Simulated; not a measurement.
# Run report: C49H4O, geometry relaxation (part 1 of 3)

The run: geometry relaxation of C49H4O (slab, 54 atoms in the cell). Method and program: DFT PBE+D3(BJ), scalar-relativistic, plane waves, PAW, no spin polarisation.

The structure derives from an entry of the Crystallography Open Database. The input holds or restrains some coordinates. It belongs to a series of runs on one base structure; here: 1 MeOH a cell, inverted, over a top C site.

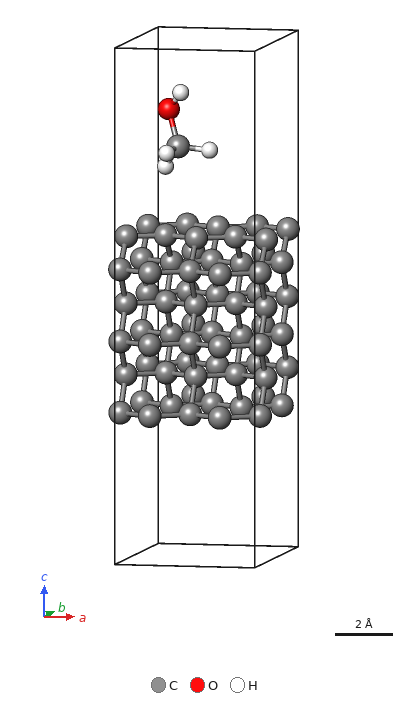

The input geometry (ball-and-stick view of the cell of the calculation, with the vacuum cut short, seen slightly off an axis). An atom can appear more than once, as a periodic image.

### The input
```yaml
crystal:
  lattice:
    - [5.0301999808, 0.0, 0.0]
    - [0.0, 7.1137770343, 0.0]
    - [0.0, 0.0, 26.977949976]
  atoms:
    - { symbol: C, position: [0.25, 0.5, 0.2965384696] }
    - { symbol: C, position: [0.25, 0.0, 0.2965384696] }
    - { symbol: C, position: [0.75, 0.5, 0.2965384696] }
    - { symbol: C, position: [0.75, 0.0, 0.2965384696] }
    - { symbol: C, position: [0.5, 0.625, 0.2965384696] }
    - { symbol: C, position: [0.5, 0.125, 0.2965384696] }
    - { symbol: C, position: [0.0, 0.625, 0.2965384696] }
    - { symbol: C, position: [0.0, 0.125, 0.2965384696] }
    - { symbol: C, position: [0.5, 0.75, 0.3431524636] }
    - { symbol: C, position: [0.5, 0.25, 0.3431524636] }
    - { symbol: C, position: [0.0, 0.75, 0.3431524636] }
    - { symbol: C, position: [0.0, 0.25, 0.3431524636] }
    - { symbol: C, position: [0.75, 0.875, 0.3431524636] }
    - { symbol: C, position: [0.75, 0.375, 0.3431524636] }
    - { symbol: C, position: [0.25, 0.875, 0.3431524636] }
    - { symbol: C, position: [0.25, 0.375, 0.3431524636] }
    - { symbol: C, position: [0.75, 0.0, 0.3897664574] }
    - { symbol: C, position: [0.75, 0.5, 0.3897664574] }
    - { symbol: C, position: [0.25, 0.0, 0.3897664574] }
    - { symbol: C, position: [0.25, 0.5, 0.3897664574] }
    - { symbol: C, position: [0.0, 0.125, 0.3897664574] }
    - { symbol: C, position: [0.0, 0.625, 0.3897664574] }
    - { symbol: C, position: [0.5, 0.125, 0.3897664574] }
    - { symbol: C, position: [0.5, 0.625, 0.3897664574] }
    - { symbol: C, position: [0.0, 0.2505611707, 0.4361361909] }
    - { symbol: C, position: [0.0, 0.7505611707, 0.4361361909] }
    - { symbol: C, position: [0.5, 0.2505611707, 0.4361361909] }
    - { symbol: C, position: [0.5, 0.7505611707, 0.4361361909] }
    - { symbol: C, position: [0.25, 0.3744388293, 0.4361361909] }
    - { symbol: C, position: [0.25, 0.8744388293, 0.4361361909] }
    - { symbol: C, position: [0.75, 0.3744388293, 0.4361361909] }
    - { symbol: C, position: [0.75, 0.8744388293, 0.4361361909] }
    - { symbol: C, position: [0.25, 0.5046180763, 0.4842040997] }
    - { symbol: C, position: [0.25, 0.0046180763, 0.4842040997] }
    - { symbol: C, position: [0.75, 0.5046180763, 0.4842040997] }
    - { symbol: C, position: [0.75, 0.0046180763, 0.4842040997] }
    - { symbol: C, position: [0.5, 0.6203819237, 0.4842040997] }
    - { symbol: C, position: [0.5, 0.1203819237, 0.4842040997] }
    - { symbol: C, position: [0.0, 0.6203819237, 0.4842040997] }
    - { symbol: C, position: [0.0, 0.1203819237, 0.4842040997] }
    - { symbol: C, position: [0.5, 0.7646741098, 0.5236821274] }
    - { symbol: C, position: [0.5, 0.2646741098, 0.5236821274] }
    - { symbol: C, position: [0.0, 0.7646741098, 0.5236821274] }
    - { symbol: C, position: [0.0, 0.2646741098, 0.5236821274] }
    - { symbol: C, position: [0.75, 0.8603258902, 0.5236821274] }
    - { symbol: C, position: [0.75, 0.3603258902, 0.5236821274] }
    - { symbol: C, position: [0.25, 0.8603258902, 0.5236821274] }
    - { symbol: C, position: [0.25, 0.3603258902, 0.5236821274] }
    - { symbol: C, position: [0.3647582723, 0.2831090475, 0.6423716499] }
    - { symbol: O, position: [0.2798276905, 0.3402584896, 0.6893729973] }
    - { symbol: H, position: [0.5794849316, 0.3150539859, 0.6374787651] }
    - { symbol: H, position: [0.25, 0.3603258902, 0.6137556876] }
    - { symbol: H, position: [0.3302992425, 0.1298695347, 0.6374787651] }
    - { symbol: H, position: [0.3877981668, 0.2675996573, 0.7134741614] }
basis:
  ecutwfc: 420
kpoints:
  mp_grid: { grid: [3, 2, 1] }
hamiltonian:
  xc: pbe
  dispersion: d3bj
scf:
  occupations: { method: gaussian, width: 0.05 }
output:
  forces: true
  eigenvalues: true
  write_density: true
  write_potential: true
  elf: true
  volumetric_format: npy
relax:
  adjacent_minimum: "off"
  f_tol: 0.04
  max_steps: 100
  constraints:
    - { sites: [0, 1, 2, 3, 4, 5, 6, 7, 8, 9, 10, 11, 12, 13, 14, 15, 16, 17, 18, 19, 20, 21, 22, 23] }
efield:
  axis: 3
  dipole_correction: true
  ramp_width: 0.04
```

Launched with:
```bash
dft run input.yaml --threads 4 --pin off --max-ram 10240MiB --backend cpu --events-out ev --progress --plain --runs-dir out
```

### Output
```
Engine: dft, aarch64-unknown-linux-gnu
Pseudopotentials: kind: paw
Pseudopotential: C, paw, valence charge 4, recommended cutoff 420 eV (normal), C.paw
Pseudopotential: O, paw, valence charge 6, recommended cutoff 420 eV (normal), O.paw
Pseudopotential: H, paw, valence charge 1, recommended cutoff 420 eV (normal), H.paw
Functional definition: PBE
  parameter kappa = 0.804
  parameter beta = 0.06672455060314922
  exchange = pbe_x(kappa = kappa, mu = beta*pi^2/3)
  correlation = pbe_c(beta = beta)
Crystal: 54 atoms, lattice volume = 965.371 Å³
Basis set: ecut = 420 eV, 18909 PW (Γ), exchange–correlation on 72×96×384 points (8 copies of the dense FFT grid, shifted against one another)
Bands: 157, of which v1, the nominal top of the filled ones, is band 103 counted from 1 (102 counted from 0)
Symmetry: 1 space group operations
Space group: P1 (ITA 1), of the structure as read, at distance tolerance 9.9e-5 Å
k-points: 4 of 6 (time reversal used)
Non-local potential: C, projectors of the file, l = 0: 2, l = 1: 2, l = 2: 1
Non-local potential: O, projectors of the file, l = 0: 2, l = 1: 2, l = 2: 1
Non-local potential: H, projectors of the file, l = 0: 2, l = 1: 1
PAW form: soft (Blöchl's): semilocal exchange-correlation on the pseudo side does not see the compensation charge
PAW one-centre angular grid: C, 110 points (default); XC on 64 Gauss nodes
PAW one-centre angular grid: O, 110 points (default); XC on 64 Gauss nodes
PAW one-centre angular grid: H, 110 points (default); XC on 64 Gauss nodes
Initial density: superposition of atomic densities (neutral atoms: chi_scale 0, normalization atom), corrected by the library's trained network
Initial wavefunctions: pseudopotential atomic-orbital guess
Functional: x = pbe(κ = 0.804, μ = 0.2195149727645171), c = pbe(β = 0.06672455060314922)
SCF iter   1: F=—  HF=-12901.992933 eV  |F-HF|=—  |Δ(HF+E_count)|=         —  Δρ=1.07e-2  dr2=6.57e0  ethr=1.77e-3  p=0.163 e·Å  D=3.06e-2 V/Å  ΔV_dip=-0.83 eV  dr2_dipole=9.40e-1  V_vac-E_F(+/−)=4.40/5.23 eV  ⟨swp⟩=11.0  Hψ=4284  notcnv=0  defer=121
efield: sawtooth ramp at fractional position 0.9850 (placed from the atoms, in the widest stretch of the axis that holds none; the zero of the levels goes with the place), width 0.0400; the density the first Hamiltonian is built on has a dipole p = 0.163 e·Å; the dipole correction subtracts the counter field D = 3.06e-2 V/Å, which shifts the + side's vacuum level by -0.83 eV against the − side's; the planar-averaged density in the ramp window peaks in size at 8.5e-6 e/Å³
preconditioner: auto → LDOS  [insulator: Δε(μ)=0.140 eV  Ē_g=15.148 eV  σ=0.050 eV  W_gap=0.79  n_scr=152 (ndim 8)  ℏωp=17.2 eV  f_vac=0.601  D(μ)=14.38/eV (n_scr^D=74)  ε∞_Penn≈2.3  β→1.0]
SCF iter   2: F=—  HF=-12901.441168 eV  |F-HF|=—  |Δ(HF+E_count)|=   5.52e-1  Δρ=6.55e-3  dr2=1.06e0  ethr=1.77e-3  p=0.050 e·Å  D=9.31e-3 V/Å  ΔV_dip=-0.25 eV  dr2_dipole=2.40e-1  V_vac-E_F(+/−)=5.41/5.66 eV  ⟨swp⟩=2.0  Hψ=918  notcnv=0  defer=184
SCF iter   3: F=—  HF=-12901.346032 eV  |F-HF|=—  |Δ(HF+E_count)|=   9.51e-2  Δρ=3.81e-3  dr2=3.64e-1  ethr=5.17e-4  p=0.034 e·Å  D=6.37e-3 V/Å  ΔV_dip=-0.17 eV  dr2_dipole=1.00e-1  V_vac-E_F(+/−)=5.57/5.74 eV  ⟨swp⟩=2.0  Hψ=1160  notcnv=0  defer=185
SCF iter   4: F=—  HF=-12901.328012 eV  |F-HF|=—  |Δ(HF+E_count)|=   1.80e-2  Δρ=2.80e-3  dr2=1.32e-1  ethr=1.77e-4  p=0.116 e·Å  D=2.17e-2 V/Å  ΔV_dip=-0.58 eV  dr2_dipole=5.65e-4  V_vac-E_F(+/−)=5.23/5.81 eV  ⟨swp⟩=3.0  Hψ=922  notcnv=0  defer=185
SCF iter   5: F=—  HF=-12901.307869 eV  |F-HF|=—  |Δ(HF+E_count)|=   2.01e-2  Δρ=1.21e-3  dr2=4.09e-2  ethr=6.39e-5  p=0.101 e·Å  D=1.90e-2 V/Å  ΔV_dip=-0.51 eV  dr2_dipole=2.44e-3  V_vac-E_F(+/−)=5.36/5.87 eV  ⟨swp⟩=3.0  Hψ=848  notcnv=0  defer=185
SCF iter   6: F=—  HF=-12901.301667 eV  |F-HF|=—  |Δ(HF+E_count)|=   6.20e-3  Δρ=5.11e-4  dr2=5.41e-3  ethr=1.98e-5  p=0.118 e·Å  D=2.21e-2 V/Å  ΔV_dip=-0.60 eV  dr2_dipole=3.64e-4  V_vac-E_F(+/−)=5.35/5.94 eV  ⟨swp⟩=2.0  Hψ=635  notcnv=0  defer=185
SCF iter   7: F=—  HF=-12901.302068 eV  |F-HF|=—  |Δ(HF+E_count)|=   4.01e-4  Δρ=1.56e-4  dr2=3.57e-4  ethr=2.63e-6  p=0.122 e·Å  D=2.29e-2 V/Å  ΔV_dip=-0.62 eV  dr2_dipole=6.27e-6  V_vac-E_F(+/−)=5.35/5.97 eV  ⟨swp⟩=2.0  Hψ=1081  notcnv=0  defer=185
SCF iter   8: F=-12901.302041 eV  HF=-12901.302044 eV  |F-HF|=3.51e-6  |Δ(HF+E_count)|=   2.34e-5  Δρ=4.62e-5  dr2=2.49e-5  ethr=1.94e-8  p=0.123 e·Å  D=2.31e-2 V/Å  ΔV_dip=-0.62 eV  dr2_dipole=1.05e-6  V_vac-E_F(+/−)=5.35/5.97 eV  ⟨swp⟩=35.8  Hψ=9310  notcnv=0
SCF 1 converged in 8 iterations: F = -12901.302041 eV  dr2 = 2.49e-5
  greatest PAW one-centre occupation: 0.864 electrons in one spin orbital (limit 2), on the O atom at site 49 (counted from 0), in its partial waves of l = 0
relax step   1: F+E_penalty+E_count = -12901.30204095 eV  Δ(F+E_penalty+E_count) = +0.000e0 eV  max|allowed force component| = 1.499e0 eV/Å  Δτ_max = 0.0000 Å  (8 SCF iters, dr2 threshold 4.00e-5 eV, accepted)
Initial density: handed on by an earlier stage of this run
Initial wavefunctions: those handed on with the density
iter 1 solved again at ethr=2.13e-4 eV; its pass at ethr=3.10e-3 eV (dr2=4.40e-1 eV) is discarded
SCF iter   1: F=—  HF=-12901.470480 eV  |F-HF|=—  |Δ(HF+E_count)|=         —  Δρ=1.12e-2  dr2=4.43e-1  ethr=2.13e-4  p=0.123 e·Å  D=2.31e-2 V/Å  ΔV_dip=-0.62 eV  dr2_dipole=1.09e-4  V_vac-E_F(+/−)=5.35/5.97 eV  ⟨swp⟩=1.0  Hψ=2451  notcnv=0  defer=144
efield: sawtooth ramp at fractional position 0.9850 (handed on by an earlier solve), width 0.0400; the density the first Hamiltonian is built on has a dipole p = 0.123 e·Å; the dipole correction subtracts the counter field D = 2.31e-2 V/Å, which shifts the + side's vacuum level by -0.62 eV against the − side's; the planar-averaged density in the ramp window peaks in size at 7.2e-7 e/Å³
preconditioner: auto → LDOS  [insulator: Δε(μ)=0.107 eV  Ē_g=15.381 eV  σ=0.050 eV  W_gap=0.67  n_scr=152 (ndim 8)  ℏωp=17.2 eV  f_vac=0.602  D(μ)=12.66/eV (n_scr^D=52)  ε∞_Penn≈2.2  β→1.0]
SCF iter   2: F=—  HF=-12901.432787 eV  |F-HF|=—  |Δ(HF+E_count)|=   3.77e-2  Δρ=4.23e-3  dr2=1.82e-1  ethr=2.13e-4  p=0.010 e·Å  D=1.85e-3 V/Å  ΔV_dip=-0.05 eV  dr2_dipole=1.51e-3  V_vac-E_F(+/−)=5.92/5.97 eV  ⟨swp⟩=3.0  Hψ=1253  notcnv=0  defer=144
SCF iter   3: F=—  HF=-12901.378953 eV  |F-HF|=—  |Δ(HF+E_count)|=   5.38e-2  Δρ=1.40e-3  dr2=2.26e-2  ethr=8.82e-5  p=0.101 e·Å  D=1.90e-2 V/Å  ΔV_dip=-0.51 eV  dr2_dipole=2.49e-3  V_vac-E_F(+/−)=5.46/5.97 eV  ⟨swp⟩=3.0  Hψ=1407  notcnv=0  defer=153
SCF iter   4: F=—  HF=-12901.376287 eV  |F-HF|=—  |Δ(HF+E_count)|=   2.67e-3  Δρ=3.45e-4  dr2=8.63e-4  ethr=1.10e-5  p=0.100 e·Å  D=1.87e-2 V/Å  ΔV_dip=-0.50 eV  dr2_dipole=5.47e-6  V_vac-E_F(+/−)=5.47/5.97 eV  ⟨swp⟩=3.0  Hψ=1061  notcnv=0  defer=153
SCF iter   5: F=—  HF=-12901.376121 eV  |F-HF|=—  |Δ(HF+E_count)|=   1.66e-4  Δρ=1.03e-4  dr2=1.87e-4  ethr=4.19e-7  p=0.100 e·Å  D=1.87e-2 V/Å  ΔV_dip=-0.50 eV  dr2_dipole=4.00e-5  V_vac-E_F(+/−)=5.47/5.97 eV  ⟨swp⟩=3.0  Hψ=1221  notcnv=0  defer=153
SCF iter   6: F=-12901.376107 eV  HF=-12901.376107 eV  |F-HF|=3.93e-7  |Δ(HF+E_count)|=   1.33e-5  Δρ=1.92e-5  dr2=3.38e-6  ethr=4.85e-8  p=0.100 e·Å  D=1.87e-2 V/Å  ΔV_dip=-0.50 eV  dr2_dipole=9.63e-7  V_vac-E_F(+/−)=5.47/5.97 eV  ⟨swp⟩=27.8  Hψ=7799  notcnv=0
SCF 2 converged in 6 iterations: F = -12901.376107 eV  dr2 = 3.38e-6
relax step   2: F+E_penalty+E_count = -12901.37610696 eV  Δ(F+E_penalty+E_count) = -7.407e-2 eV  max|allowed force component| = 4.355e-1 eV/Å  Δτ_max = 0.1937 Å  (6 SCF iters, dr2 threshold 1.00e-4 eV, accepted)
[... from here on the SCF iterations and repeated set-up lines of each step are left out, up to the last step ...]
SCF 3 converged in 6 iterations: F = -12901.391279 eV  dr2 = 1.66e-6
relax step   3: F+E_penalty+E_count = -12901.39127916 eV  Δ(F+E_penalty+E_count) = -1.517e-2 eV  max|allowed force component| = 2.142e-1 eV/Å  Δτ_max = 0.1609 Å  (6 SCF iters, dr2 threshold 1.19e-5 eV, accepted)
SCF 4 converged in 10 iterations: F = -12901.322848 eV  dr2 = 1.64e-7
relax step   4: F+E_penalty+E_count = -12901.32284812 eV  Δ(F+E_penalty+E_count) = +6.843e-2 eV  max|allowed force component| = 1.250e0 eV/Å  Δτ_max = 0.1466 Å  (10 SCF iters, dr2 threshold 3.87e-6 eV, rejected (line search))
SCF 5 converged in 10 iterations: F = -12901.398117 eV  dr2 = 2.35e-8
relax step   5: F+E_penalty+E_count = -12901.39811699 eV  Δ(F+E_penalty+E_count) = -6.838e-3 eV  max|allowed force component| = 5.108e-2 eV/Å  Δτ_max = 0.0733 Å  (10 SCF iters, accepted)
SCF 6 converged in 8 iterations: F = -12901.402020 eV  dr2 = 1.21e-8
relax step   6: F+E_penalty+E_count = -12901.40201965 eV  Δ(F+E_penalty+E_count) = -3.903e-3 eV  max|allowed force component| = 1.826e-2 eV/Å  Δτ_max = 0.0970 Å  (8 SCF iters, accepted)
SCF 7 converged in 8 iterations: F = -12901.401953 eV  dr2 = 1.08e-8
relax step   7: F+E_penalty+E_count = -12901.40195258 eV  Δ(F+E_penalty+E_count) = +6.706e-5 eV  max|allowed force component| = 2.065e-1 eV/Å  Δτ_max = 0.1463 Å  (8 SCF iters, rejected (line search))
SCF 8 converged in 7 iterations: F = -12901.403631 eV  dr2 = 2.40e-8
relax step   8: F+E_penalty+E_count = -12901.40363122 eV  Δ(F+E_penalty+E_count) = -1.612e-3 eV  max|allowed force component| = 3.710e-2 eV/Å  Δτ_max = 0.0709 Å  (7 SCF iters, accepted)
SCF 9 converged in 7 iterations: F = -12901.404724 eV  dr2 = 8.50e-8
relax step   9: F+E_penalty+E_count = -12901.40472370 eV  Δ(F+E_penalty+E_count) = -1.092e-3 eV  max|allowed force component| = 6.094e-2 eV/Å  Δτ_max = 0.0731 Å  (7 SCF iters, accepted)
SCF 10 converged in 6 iterations: F = -12901.405319 eV  dr2 = 4.29e-7
relax step  10: F+E_penalty+E_count = -12901.40531949 eV  Δ(F+E_penalty+E_count) = -5.958e-4 eV  max|allowed force component| = 7.945e-2 eV/Å  Δτ_max = 0.0796 Å  (6 SCF iters, dr2 threshold 3.71e-6 eV, accepted)
SCF 11 converged in 5 iterations: F = -12901.405963 eV  dr2 = 1.40e-6
relax step  11: F+E_penalty+E_count = -12901.40596306 eV  Δ(F+E_penalty+E_count) = -6.436e-4 eV  max|allowed force component| = 5.180e-2 eV/Å  Δτ_max = 0.0268 Å  (5 SCF iters, dr2 threshold 6.31e-6 eV, accepted)
SCF 12 converged in 8 iterations: F = -12901.407814 eV  dr2 = 3.68e-8
relax step  12: F+E_penalty+E_count = -12901.40781425 eV  Δ(F+E_penalty+E_count) = -1.851e-3 eV  max|allowed force component| = 5.346e-2 eV/Å  Δτ_max = 0.1624 Å  (8 SCF iters, accepted)
SCF 13 converged in 8 iterations: F = -12901.408654 eV  dr2 = 4.81e-8
relax step  13: F+E_penalty+E_count = -12901.40865400 eV  Δ(F+E_penalty+E_count) = -8.397e-4 eV  max|allowed force component| = 1.686e-1 eV/Å  Δτ_max = 0.1985 Å  (8 SCF iters, accepted)
SCF 14 converged in 4 iterations: F = -12901.410026 eV  dr2 = 3.73e-6
relax step  14: F+E_penalty+E_count = -12901.41002648 eV  Δ(F+E_penalty+E_count) = -1.372e-3 eV  max|allowed force component| = 7.972e-2 eV/Å  Δτ_max = 0.0159 Å  (4 SCF iters, dr2 threshold 2.84e-5 eV, accepted)
SCF 15 converged in 6 iterations: F = -12901.409269 eV  dr2 = 5.55e-8
relax step  15: F+E_penalty+E_count = -12901.40926870 eV  Δ(F+E_penalty+E_count) = +7.578e-4 eV  max|allowed force component| = 8.999e-2 eV/Å  Δτ_max = 0.0147 Å  (6 SCF iters, rejected (line search))
SCF 16 converged in 6 iterations: F = -12901.410542 eV  dr2 = 2.70e-8
relax step  16: F+E_penalty+E_count = -12901.41054220 eV  Δ(F+E_penalty+E_count) = -5.157e-4 eV  max|allowed force component| = 7.408e-3 eV/Å  Δτ_max = 0.0071 Å  (6 SCF iters, accepted)
SCF iter   1: F=—  HF=-12901.424163 eV  |F-HF|=—  |Δ(HF+E_count)|=         —  Δρ=5.49e-3  dr2=9.28e-2  ethr=4.08e-4  p=0.061 e·Å  D=1.14e-2 V/Å  ΔV_dip=-0.31 eV  dr2_dipole=1.05e-4  V_vac-E_F(+/−)=5.67/5.98 eV  ⟨swp⟩=4.0  Hψ=1843  notcnv=0  defer=122
efield: sawtooth ramp at fractional position 0.9850 (handed on by an earlier solve), width 0.0400; the density the first Hamiltonian is built on has a dipole p = 0.061 e·Å; the dipole correction subtracts the counter field D = 1.14e-2 V/Å, which shifts the + side's vacuum level by -0.31 eV against the − side's; the planar-averaged density in the ramp window peaks in size at 8.5e-7 e/Å³
preconditioner: auto → LDOS  [insulator: Δε(μ)=0.108 eV  Ē_g=15.412 eV  σ=0.050 eV  W_gap=0.67  n_scr=152 (ndim 8)  ℏωp=17.2 eV  f_vac=0.601  D(μ)=12.64/eV (n_scr^D=52)  ε∞_Penn≈2.2  β→1.0]
SCF iter   2: F=—  HF=-12901.420209 eV  |F-HF|=—  |Δ(HF+E_count)|=   3.95e-3  Δρ=1.34e-3  dr2=2.27e-2  ethr=4.50e-5  p=0.044 e·Å  D=8.23e-3 V/Å  ΔV_dip=-0.22 eV  dr2_dipole=1.37e-4  V_vac-E_F(+/−)=5.75/5.98 eV  ⟨swp⟩=3.0  Hψ=1346  notcnv=0  defer=132
SCF iter   3: F=—  HF=-12901.411338 eV  |F-HF|=—  |Δ(HF+E_count)|=   8.87e-3  Δρ=4.60e-4  dr2=2.47e-3  ethr=1.10e-5  p=0.059 e·Å  D=1.10e-2 V/Å  ΔV_dip=-0.30 eV  dr2_dipole=1.21e-5  V_vac-E_F(+/−)=5.68/5.98 eV  ⟨swp⟩=3.0  Hψ=1092  notcnv=0  defer=132
SCF iter   4: F=—  HF=-12901.410803 eV  |F-HF|=—  |Δ(HF+E_count)|=   5.35e-4  Δρ=2.02e-4  dr2=5.01e-4  ethr=1.20e-6  p=0.056 e·Å  D=1.05e-2 V/Å  ΔV_dip=-0.28 eV  dr2_dipole=4.95e-8  V_vac-E_F(+/−)=5.69/5.98 eV  ⟨swp⟩=3.0  Hψ=1093  notcnv=0  defer=132
SCF iter   5: F=—  HF=-12901.410709 eV  |F-HF|=—  |Δ(HF+E_count)|=   9.40e-5  Δρ=3.39e-5  dr2=1.02e-5  ethr=2.43e-7  p=0.056 e·Å  D=1.04e-2 V/Å  ΔV_dip=-0.28 eV  dr2_dipole=1.38e-9  V_vac-E_F(+/−)=5.69/5.98 eV  ⟨swp⟩=2.0  Hψ=840  notcnv=0  defer=132
SCF iter   6: F=—  HF=-12901.411888 eV  |F-HF|=—  |Δ(HF+E_count)|=   1.18e-3  Δρ=1.36e-5  dr2=2.02e-6  ethr=4.97e-9  p=0.056 e·Å  D=1.04e-2 V/Å  ΔV_dip=-0.28 eV  dr2_dipole=1.32e-8  V_vac-E_F(+/−)=5.69/5.98 eV  ⟨swp⟩=3.0  Hψ=1103  notcnv=0  defer=132
SCF iter   7: F=-12901.411888 eV  HF=-12901.411888 eV  |F-HF|=3.13e-8  |Δ(HF+E_count)|=   2.78e-9  Δρ=1.89e-6  dr2=2.83e-8  ethr=4.85e-11  p=0.056 e·Å  D=1.04e-2 V/Å  ΔV_dip=-0.28 eV  dr2_dipole=1.09e-9  V_vac-E_F(+/−)=5.69/5.98 eV  ⟨swp⟩=22.8  Hψ=6844  notcnv=0
SCF 17 converged in 7 iterations: F = -12901.411888 eV  dr2 = 2.83e-8
relax step  17: F+E_penalty+E_count = -12901.41188763 eV  Δ(F+E_penalty+E_count) = -1.345e-3 eV  max|allowed force component| = 1.911e-2 eV/Å  Δτ_max = 0.0982 Å  (7 SCF iters, accepted)
```

The PBE+D3(BJ) relaxation behind this (54 atoms in its input) took 7.9 min of wall time on 4 threads of Arm Neoverse V2, with a peak memory of 2.4 GiB. The host was shared with other jobs. The program was a development build.
